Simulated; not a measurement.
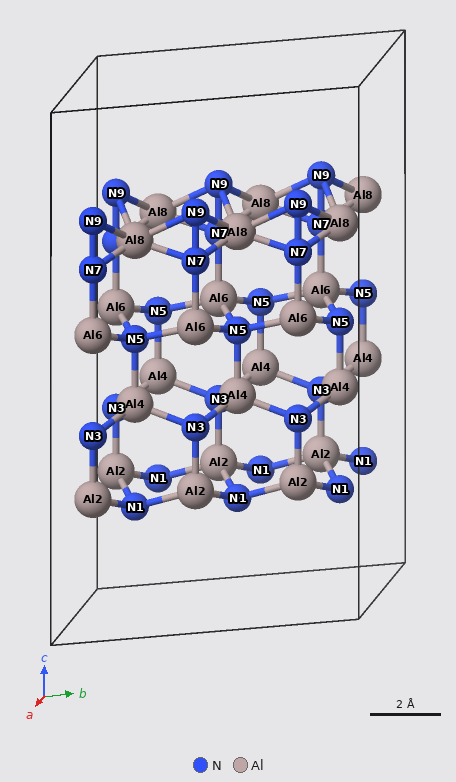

*The starting structure (ball-and-stick view of the 2 × 3 repeat of the cell, with the vacuum cut short, seen slightly off an axis; atoms are numbered from 1 in the order of the input). An atom can appear more than once, as a periodic image.*

**Geometry relaxation, with input and output: Al4N5 (part 1 of 5)**

System: Al4N5 (slab, 9 atoms in the cell).
Method: DFT LDA, scalar-relativistic, plane waves, PAW, PAW set soft_1, spin-polarised.

The structure derives from an entry of the Crystallography Open Database. The input holds or restrains some coordinates. Figures and captions count atoms from 1; the log counts them from 0 in places.

**Output**
```
Warning: [file] the record states the generating functional pbe (its physics header spells it `PBE`), which answers neither for hamiltonian.xc's functional nor for the lda family's — results may be inconsistent (PPs are generated against a specific XC)
Warning: [file] the record states the generating functional pbe (its physics header spells it `PBE`), which answers neither for hamiltonian.xc's functional nor for the lda family's — results may be inconsistent (PPs are generated against a specific XC)
Engine: dft, aarch64-unknown-linux-gnu
Pseudopotentials: kind: paw
Pseudopotential: N, paw, valence charge 5, recommended cutoff 420 eV (normal), [file]
Pseudopotential: Al, paw, valence charge 3, recommended cutoff 420 eV (normal), [file]
Functional definition: SPW92
  exchange = slater_x
  correlation = pw_c
Crystal: 9 atoms, lattice volume = 193.669 Å³
Basis set: ecut = 420 eV, 3787 PW (Γ)
Bands: 29, of which v1, the nominal top of the filled ones, is band 19 counted from 1 (18 counted from 0)
Symmetry: 6 space group operations
k-points: 12 of 81 (time reversal used)
Non-local potential: N, projectors of the file, l = 0: 2, l = 1: 2, l = 2: 1
Non-local potential: Al, projectors of the file, l = 0: 2, l = 1: 2, l = 2: 1
PAW form: soft (Blöchl's): semilocal exchange-correlation on the pseudo side does not see the compensation charge
PAW frozen core: N, regenerated for the run's functional, and the local potential with it (the file was generated under x = pbe(κ = 0.804, μ = 0.2195149727645171), c = pbe(β = 0.06672455060314922))
PAW frozen core: Al, regenerated for the run's functional, and the local potential with it (the file was generated under x = pbe(κ = 0.804, μ = 0.2195149727645171), c = pbe(β = 0.06672455060314922))
PAW one-centre angular grid: N, 110 points (default); XC on 64 Gauss nodes
PAW one-centre angular grid: Al, 110 points (default); XC on 64 Gauss nodes
Initial density: superposition of atomic densities (neutral atoms: chi_scale 0, normalization atom)
Starting moments: Σ|m| = 3 μB on 1 of 9 sites
Initial wavefunctions: pseudopotential atomic-orbital guess
Functional: x = slater, c = lda
SCF iter   1: F=—  HF=-3935.154540 eV  |F-HF|=—  |Δ(HF+E_count)|=         —  Δρ=6.62e-2 (↑6.58e-2 ↓6.62e-2)  dr2=4.79e1  dr2_m=1.91e0  M=1.000 μB ∫|m|=1.228 μB  β_m=0.30  ethr=3.10e-3  p=0.000 e·Å  D=1.19e-6 V/Å  ΔV_dip=-0.00 eV  dr2_dipole=1.19e1  V_vac-E_F(+/−)=9.21/9.21 eV  ⟨swp⟩=9.2  Hψ=4402  notcnv=0  defer=1
efield: sawtooth ramp at fractional position 0.8401 (placed from the atoms, in the widest stretch of the axis that holds none; the zero of the levels goes with the place), width 0.0400; the density the first Hamiltonian is built on has a dipole p = 0.000 e·Å; the dipole correction subtracts the counter field D = 1.19e-6 V/Å, which shifts the + side's vacuum level by -0.00 eV against the − side's; the planar-averaged density in the ramp window peaks in size at 2.8e-6 e/Å³
preconditioner: auto → none  [insulator: Δε(μ)=0.249 eV  Ē_g=14.721 eV  σ=0.050 eV  W_gap=0.83  n_scr=14 (ndim 8)  ℏωp=16.2 eV  f_vac=0.475  D(μ)=0.52/eV (n_scr^D=4)  ε∞_Penn≈2.2]
SCF iter   2: F=—  HF=-4097.611036 eV  |F-HF|=—  |Δ(HF+E_count)|=    1.62e2  Δρ=1.84e-1 (↑1.54e-1 ↓1.84e-1)  dr2=6.93e3  dr2_m=2.58e0  M=0.576 μB ∫|m|=0.637 μB  β_m=0.30  ethr=3.10e-3  p=1.515 e·Å  D=1.42e0 V/Å  ΔV_dip=-33.17 eV  dr2_dipole=5.59e3  V_vac-E_F(+/−)=-5.51/27.66 eV  ⟨swp⟩=22.5  Hψ=9639  notcnv=0  defer=132  κ⁻¹=1.0e0(r=1)
preconditioner: auto → LDOS  [metal: Δε(μ)=0.033 eV  Ē_g=13.377 eV  σ=0.050 eV  W_gap=0.36  n_scr=14 (ndim 8)  ℏωp=15.3 eV  f_vac=0.483  D(μ)=2.45/eV (n_scr^D=10)]
spin=Collinear: LDOS preconditioning applied to the charge; magnetization (m = ρ↑ − ρ↓) channel mixes plain (no charge-response kernel on spin).
SCF iter   3: F=—  HF=-3929.353586 eV  |F-HF|=—  |Δ(HF+E_count)|=    1.68e2  Δρ=5.29e-2 (↑3.38e-2 ↓5.29e-2)  dr2=2.32e1  dr2_m=1.02e0  M=0.003 μB ∫|m|=0.364 μB  β_m=0.30  ethr=3.10e-3  p=0.119 e·Å  D=1.12e-1 V/Å  ΔV_dip=-2.61 eV  dr2_dipole=8.97e0  V_vac-E_F(+/−)=7.31/9.92 eV  ⟨swp⟩=10.0  Hψ=4839  notcnv=0  defer=105  κ⁻¹=4.5e-4(r=2)
SCF iter   4: F=—  HF=-3927.145093 eV  |F-HF|=—  |Δ(HF+E_count)|=    2.21e0  Δρ=2.29e-2 (↑2.29e-2 ↓1.72e-2)  dr2=1.42e1  dr2_m=1.40e-1  M=0.750 μB ∫|m|=0.805 μB  β_m=0.30  ethr=3.10e-3  p=0.119 e·Å  D=1.12e-1 V/Å  ΔV_dip=-2.62 eV  dr2_dipole=6.56e0  V_vac-E_F(+/−)=7.05/9.66 eV  ⟨swp⟩=6.5  Hψ=2023  notcnv=0  defer=96  κ⁻¹=2.3e-4(r=3)
SCF iter   5: F=—  HF=-3926.797084 eV  |F-HF|=—  |Δ(HF+E_count)|=   3.48e-1  Δρ=2.53e-2 (↑1.76e-2 ↓2.53e-2)  dr2=1.02e1  dr2_m=3.81e-1  M=0.087 μB ∫|m|=0.296 μB  β_m=0.30  ethr=3.10e-3  p=0.080 e·Å  D=7.51e-2 V/Å  ΔV_dip=-1.76 eV  dr2_dipole=5.62e0  V_vac-E_F(+/−)=7.58/9.35 eV  ⟨swp⟩=4.9  Hψ=1510  notcnv=0  defer=111  κ⁻¹=1.9e-5(r=4)
SCF iter   6: F=—  HF=-3926.537779 eV  |F-HF|=—  |Δ(HF+E_count)|=   2.59e-1  Δρ=1.08e-2 (↑1.08e-2 ↓9.97e-3)  dr2=9.73e-1  dr2_m=7.62e-2  M=0.407 μB ∫|m|=0.480 μB  β_m=0.30  ethr=3.10e-3  p=0.058 e·Å  D=5.45e-2 V/Å  ΔV_dip=-1.28 eV  dr2_dipole=1.59e-1  V_vac-E_F(+/−)=8.05/9.33 eV  ⟨swp⟩=2.8  Hψ=1018  notcnv=0  defer=99  κ⁻¹=1.5e-6(r=5)
SCF iter   7: F=—  HF=-3926.411555 eV  |F-HF|=—  |Δ(HF+E_count)|=   1.26e-1  Δρ=7.58e-3 (↑4.97e-3 ↓7.58e-3)  dr2=7.72e-1  dr2_m=5.02e-2  M=0.377 μB ∫|m|=0.443 μB  β_m=0.30  ethr=2.63e-3  p=0.012 e·Å  D=1.09e-2 V/Å  ΔV_dip=-0.25 eV  dr2_dipole=3.08e-1  V_vac-E_F(+/−)=8.66/8.93 eV  ⟨swp⟩=3.2  Hψ=991  notcnv=0  defer=98  κ⁻¹=1.1e-7(r=6)
SCF iter   8: F=—  HF=-3926.476435 eV  |F-HF|=—  |Δ(HF+E_count)|=   6.49e-2  Δρ=1.43e-2 (↑6.38e-3 ↓1.43e-2)  dr2=5.93e0  dr2_m=8.77e-2  M=0.182 μB ∫|m|=0.279 μB  β_m=0.46  ethr=2.09e-3  p=0.038 e·Å  D=3.51e-2 V/Å  ΔV_dip=-0.82 eV  dr2_dipole=3.48e0  V_vac-E_F(+/−)=7.82/8.65 eV  ⟨swp⟩=3.1  Hψ=847  notcnv=0  defer=99
Mixer restart at iter 8: flushing history
spin-set hold released at iteration 8 (site moments contracting): the magnetisation degrees of freedom join the quasi-Newton model from the next iteration; the mixer history was flushed
SCF iter   9: F=—  HF=-3926.470134 eV  |F-HF|=—  |Δ(HF+E_count)|=   6.30e-3  Δρ=1.17e-2 (↑5.25e-3 ↓1.17e-2)  dr2=5.27e0  dr2_m=3.28e-2  M=0.252 μB ∫|m|=0.315 μB  β_m=0.54  ethr=2.09e-3  p=0.051 e·Å  D=4.79e-2 V/Å  ΔV_dip=-1.12 eV  dr2_dipole=3.18e0  V_vac-E_F(+/−)=7.46/8.59 eV  ⟨swp⟩=1.6  Hψ=759  notcnv=0  defer=95
density mixer auto → msr1: a metal under ldos (density of states about μ 1.06 of a free-electron gas's, 14 screened modes)
SCF iter  10: F=—  HF=-3926.445622 eV  |F-HF|=—  |Δ(HF+E_count)|=   2.45e-2  Δρ=5.70e-3 (↑5.70e-3 ↓5.22e-3)  dr2=1.14e0  dr2_m=1.74e-2  M=0.402 μB ∫|m|=0.432 μB  β_m=0.65  ethr=2.09e-3  p=0.071 e·Å  D=6.60e-2 V/Å  ΔV_dip=-1.55 eV  dr2_dipole=5.86e-1  V_vac-E_F(+/−)=6.53/8.07 eV  ⟨swp⟩=3.5  Hψ=885  notcnv=0  defer=96
SCF iter  11: F=—  HF=-3926.452875 eV  |F-HF|=—  |Δ(HF+E_count)|=   7.25e-3  Δρ=4.69e-3 (↑3.39e-3 ↓4.69e-3)  dr2=2.45e-2  dr2_m=2.75e-2  M=0.561 μB ∫|m|=0.568 μB  β_m=0.82  ethr=2.09e-3  p=0.063 e·Å  D=5.89e-2 V/Å  ΔV_dip=-1.38 eV  dr2_dipole=2.99e-3  V_vac-E_F(+/−)=6.60/7.98 eV  ⟨swp⟩=1.5  Hψ=887  notcnv=0  defer=94
SCF iter  12: F=—  HF=-3926.479807 eV  |F-HF|=—  |Δ(HF+E_count)|=   2.69e-2  Δρ=7.18e-3 (↑2.73e-3 ↓7.18e-3)  dr2=1.13e0  dr2_m=2.61e-2  M=0.724 μB ∫|m|=0.731 μB  β_m=0.22  ethr=6.63e-5  p=0.055 e·Å  D=5.13e-2 V/Å  ΔV_dip=-1.20 eV  dr2_dipole=7.24e-1  V_vac-E_F(+/−)=6.67/7.87 eV  ⟨swp⟩=4.2  Hψ=1235  notcnv=0  defer=98
SCF iter  13: F=—  HF=-3926.474524 eV  |F-HF|=—  |Δ(HF+E_count)|=   5.28e-3  Δρ=4.30e-3 (↑2.83e-3 ↓4.30e-3)  dr2=9.34e-1  dr2_m=2.00e-3  M=0.650 μB ∫|m|=0.749 μB  β_m=0.53  ethr=6.63e-5  p=0.047 e·Å  D=4.37e-2 V/Å  ΔV_dip=-1.02 eV  dr2_dipole=5.94e-1  V_vac-E_F(+/−)=6.67/7.69 eV  ⟨swp⟩=3.0  Hψ=1168  notcnv=0  defer=96
SCF iter  14: F=—  HF=-3926.440396 eV  |F-HF|=—  |Δ(HF+E_count)|=   3.41e-2  Δρ=6.23e-3 (↑6.23e-3 ↓2.60e-3)  dr2=4.67e-1  dr2_m=2.88e-2  M=0.518 μB ∫|m|=0.845 μB  β_m=0.70  ethr=6.63e-5  p=0.030 e·Å  D=2.76e-2 V/Å  ΔV_dip=-0.65 eV  dr2_dipole=2.85e-1  V_vac-E_F(+/−)=6.64/7.29 eV  ⟨swp⟩=4.1  Hψ=1374  notcnv=0  defer=98
SCF iter  15: F=—  HF=-3926.474269 eV  |F-HF|=—  |Δ(HF+E_count)|=   3.39e-2  Δρ=1.77e-3 (↑1.30e-3 ↓1.77e-3)  dr2=1.36e-1  dr2_m=4.22e-4  M=0.517 μB ∫|m|=0.716 μB  β_m=0.73  ethr=6.63e-5  p=0.039 e·Å  D=3.64e-2 V/Å  ΔV_dip=-0.85 eV  dr2_dipole=8.10e-2  V_vac-E_F(+/−)=6.74/7.59 eV  ⟨swp⟩=3.8  Hψ=1319  notcnv=0  defer=98
SCF iter  16: F=—  HF=-3926.472513 eV  |F-HF|=—  |Δ(HF+E_count)|=   1.76e-3  Δρ=1.18e-3 (↑5.58e-4 ↓1.18e-3)  dr2=2.00e-2  dr2_m=1.12e-3  M=0.484 μB ∫|m|=0.615 μB  β_m=0.74  ethr=6.63e-5  p=0.038 e·Å  D=3.56e-2 V/Å  ΔV_dip=-0.84 eV  dr2_dipole=1.21e-2  V_vac-E_F(+/−)=6.80/7.64 eV  ⟨swp⟩=1.8  Hψ=873  notcnv=0  defer=96
SCF iter  17: F=—  HF=-3926.472801 eV  |F-HF|=—  |Δ(HF+E_count)|=   2.88e-4  Δρ=8.54e-4 (↑6.16e-4 ↓8.54e-4)  dr2=1.73e-2  dr2_m=6.67e-4  M=0.502 μB ∫|m|=0.595 μB  β_m=0.87  ethr=5.41e-5  p=0.040 e·Å  D=3.74e-2 V/Å  ΔV_dip=-0.88 eV  dr2_dipole=1.05e-2  V_vac-E_F(+/−)=6.79/7.67 eV  ⟨swp⟩=1.5  Hψ=625  notcnv=0  defer=95
SCF iter  18: F=—  HF=-3926.473249 eV  |F-HF|=—  |Δ(HF+E_count)|=   4.48e-4  Δρ=3.42e-4 (↑6.11e-5 ↓3.42e-4)  dr2=2.51e-3  dr2_m=5.29e-5  M=0.514 μB ∫|m|=0.606 μB  β_m=0.80  ethr=4.68e-5  p=0.040 e·Å  D=3.71e-2 V/Å  ΔV_dip=-0.87 eV  dr2_dipole=1.45e-3  V_vac-E_F(+/−)=6.78/7.65 eV  ⟨swp⟩=1.5  Hψ=666  notcnv=0  defer=95
SCF iter  19: F=—  HF=-3926.473225 eV  |F-HF|=—  |Δ(HF+E_count)|=   2.45e-5  Δρ=7.20e-5 (↑3.36e-5 ↓7.20e-5)  dr2=5.25e-5  dr2_m=3.77e-6  M=0.521 μB ∫|m|=0.609 μB  β_m=0.90  ethr=6.79e-6  p=0.040 e·Å  D=3.73e-2 V/Å  ΔV_dip=-0.87 eV  dr2_dipole=2.10e-5  V_vac-E_F(+/−)=6.78/7.65 eV  ⟨swp⟩=1.8  Hψ=817  notcnv=0  defer=95
SCF iter  20: F=—  HF=-3926.473228 eV  |F-HF|=—  |Δ(HF+E_count)|=   3.16e-6  Δρ=3.44e-5 (↑2.61e-5 ↓3.44e-5)  dr2=3.02e-6  dr2_m=1.10e-6  M=0.522 μB ∫|m|=0.609 μB  β_m=0.77  ethr=4.22e-8  p=0.040 e·Å  D=3.73e-2 V/Å  ΔV_dip=-0.87 eV  dr2_dipole=3.22e-8  V_vac-E_F(+/−)=6.77/7.65 eV  ⟨swp⟩=25.2  Hψ=7336  notcnv=0
SCF iter  21: F=—  HF=-3926.473228 eV  |F-HF|=—  |Δ(HF+E_count)|=   1.05e-7  Δρ=2.13e-5 (↑2.13e-5 ↓1.88e-5)  dr2=4.20e-6  dr2_m=4.56e-7  M=0.523 μB ∫|m|=0.608 μB  β_m=0.74  ethr=8.16e-9  p=0.040 e·Å  D=3.72e-2 V/Å  ΔV_dip=-0.87 eV  dr2_dipole=1.86e-6  V_vac-E_F(+/−)=6.77/7.65 eV  ⟨swp⟩=7.0  Hψ=2797  notcnv=0
SCF iter  22: F=—  HF=-3926.473229 eV  |F-HF|=—  |Δ(HF+E_count)|=   8.02e-7  Δρ=1.54e-5 (↑1.54e-5 ↓1.13e-5)  dr2=2.52e-6  dr2_m=2.25e-7  M=0.524 μB ∫|m|=0.607 μB  β_m=0.68  ethr=8.16e-9  p=0.040 e·Å  D=3.72e-2 V/Å  ΔV_dip=-0.87 eV  dr2_dipole=1.33e-6  V_vac-E_F(+/−)=6.77/7.65 eV  ⟨swp⟩=5.8  Hψ=2345  notcnv=0
SCF iter  23: F=—  HF=-3926.473230 eV  |F-HF|=—  |Δ(HF+E_count)|=   7.73e-7  Δρ=1.04e-5 (↑1.04e-5 ↓6.12e-6)  dr2=1.54e-6  dr2_m=1.07e-7  M=0.525 μB ∫|m|=0.606 μB  β_m=0.74  ethr=6.81e-9  p=0.040 e·Å  D=3.72e-2 V/Å  ΔV_dip=-0.87 eV  dr2_dipole=9.63e-7  V_vac-E_F(+/−)=6.77/7.65 eV  ⟨swp⟩=6.0  Hψ=2183  notcnv=0
iter 24 did not close the SCF: its close was put off for the exchange–correlation potential of the local minority spin (scf_convergence_deferred on its scf_iter line)
SCF iter  24: F=-3926.473229 eV  HF=-3926.473230 eV  |F-HF|=8.78e-7  |Δ(HF+E_count)|=   3.05e-7  Δρ=6.82e-6 (↑6.82e-6 ↓4.05e-6)  dr2=5.80e-7  dr2_m=4.58e-8  M=0.526 μB ∫|m|=0.605 μB  β_m=0.80  ethr=4.15e-9  p=0.040 e·Å  D=3.72e-2 V/Å  ΔV_dip=-0.87 eV  dr2_dipole=3.76e-7  V_vac-E_F(+/−)=6.77/7.64 eV  ⟨swp⟩=4.7  Hψ=2092  notcnv=0
SCF iter  25: F=-3926.473230 eV  HF=-3926.473230 eV  |F-HF|=3.91e-8  |Δ(HF+E_count)|=   1.55e-7  Δρ=2.85e-6 (↑2.85e-6 ↓2.15e-6)  dr2=2.81e-8  dr2_m=5.21e-9  M=0.527 μB ∫|m|=0.604 μB  ethr=1.57e-9  p=0.040 e·Å  D=3.72e-2 V/Å  ΔV_dip=-0.87 eV  dr2_dipole=9.53e-11  V_vac-E_F(+/−)=6.77/7.64 eV  ⟨swp⟩=3.2  Hψ=2201  notcnv=0
SCF 1 converged in 25 iterations: F = -3926.473230 eV  dr2 = 2.81e-8
  greatest PAW one-centre occupation: 0.814 electrons in one spin orbital (limit 2), on the N atom at site 8 (counted from 0), in its partial waves of l = 0
relax step   1: F+E_penalty+E_count = -3926.47323031 eV  Δ(F+E_penalty+E_count) = +0.000e0 eV  max|allowed force component| = 1.760e0 eV/Å  Δτ_max = 0.0000 Å  (25 SCF iters, dr2 threshold 1.56e-5 eV, accepted)
Initial density: handed on by an earlier stage of this run
Starting moments: Σ|m| = 3 μB on 1 of 9 sites; this step starts from the density that it was given
Initial wavefunctions: those handed on with the density
iter 1 solved again at ethr=1.85e-4 eV; its pass at ethr=3.10e-3 eV (dr2=6.83e-2 eV) is discarded
```

Run time: a run of the LDA relaxation behind this (9 atoms in its input) needed 2.7 min of wall time on one thread of Arm Neoverse V1, with a peak memory of 0.41 GiB. Launch command: `dft run input.yaml --threads 1 --pin off --max-ram 3072MiB --backend cpu --events-out ev --progress --plain --runs-dir out`. The host was shared, and the program was a development build.
